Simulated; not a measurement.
System: ZrS₂, space group P-3m1 (No. 164).

The given structure:
```yaml
crystal:
  lattice:
    - [3.63000, 0.00000, 0.00000]
    - [-1.81500, 3.14367, 0.00000]
    - [0.00000, 0.00000, 5.85000]
  atoms:
    - { symbol: Zr, position: [0.00000, 0.00000, 0.00000] }
    - { symbol: S, position: [0.33333, 0.66667, 0.24920] }
    - { symbol: S, position: [0.66667, 0.33333, 0.75080] }
```

Calculation: deformation of a crystal at fixed volume, lengths along the axis scaled against those across it, fractional coordinates fixed, by plane-wave density functional theory with PAW datasets, free energies less that of the undisturbed cell, pressure positive in compression; scalar-relativistic. Level: PBEsol with D3(BJ), no spin polarisation.

- wave cutoff: 420 eV
- k mesh: 12×12×6
- occupations: Gaussian
- smearing width: 0.05 eV
- k shift: (0, 0, 0) (mesh steps)
- start: as given
- path: axial
- axis direction: (0, 0, 1) (Cartesian unit vector)

What does the calculation give for the energy change, pressure and gap on the k mesh against relative axial ratio? The relative axial ratio takes the values 0.80, 0.85, 0.92, 0.96, 1.00, 1.05, 1.10, 1.20, 1.30.

The energy change is 146 meV/atom at relative axial ratio 0.80 and 274 meV/atom at 1.30; the lowest computed point is at relative axial ratio 1.00 (0 meV/atom), in a single well. The pressure goes from −5.497 GPa at relative axial ratio 0.80 to −1.898 GPa at 1.30, not monotonically, with a high of −1.724 GPa at 1.20. The gap on the k mesh is zero at relative axial ratio 1.20 and 1.30 and open elsewhere, at most 0.745 eV at 0.92.

| axial ratio relative to the start | energy change (meV/atom) | pressure (GPa) | gap on the k mesh (eV) |
| --- | --- | --- | --- |
| 0.80 | 146 | −5.497 | 0.452 |
| 0.85 | 81 | −4.661 | 0.679 |
| 0.92 | 22 | −3.681 | 0.745 |
| 0.96 | 5 | −3.210 | 0.734 |
| 1.00 | 0 | −2.801 | 0.722 |
| 1.05 | 9 | −2.372 | 0.547 |
| 1.10 | 34 | −2.027 | 0.258 |
| 1.20 | 132 | −1.724 | 0.000 |
| 1.30 | 274 | −1.898 | 0.000 |

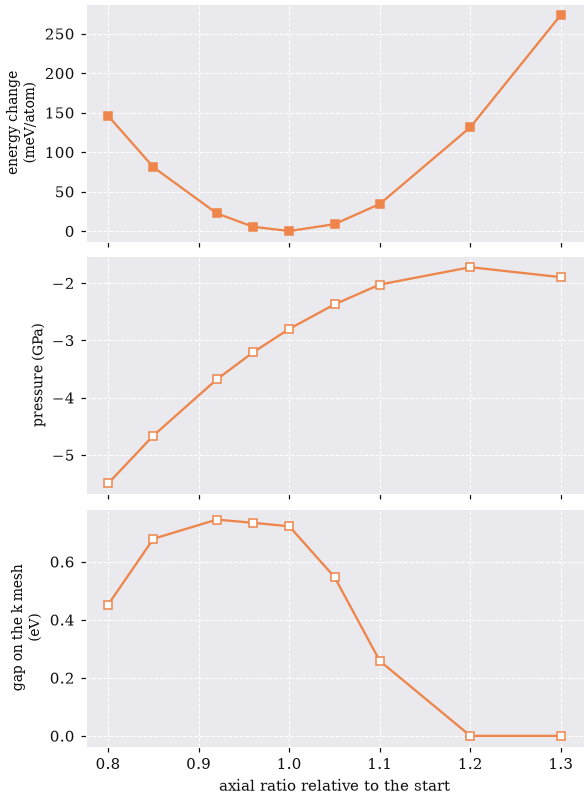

Keep in mind: gap closes along the scan on a mesh chosen for the insulator; reference crystal is not relaxed; the atomic fractions, and in a volume scan the shape, are frozen while scaling, which makes layered, chain and framework solids too stiff.

Run times: 9 of the runs behind this (PBEsol+D3(BJ) single point; inputs of 3 atoms) took 4.1 to 5.8 s of wall time each (median 4.5 s), on one thread of Arm Neoverse V2. Launch command: `dft run input.yaml --threads 1 --pin off --max-ram 2560MiB --backend cpu --events-out ev --progress --plain --runs-dir out`. The hosts were shared with other jobs. The program was a development build.
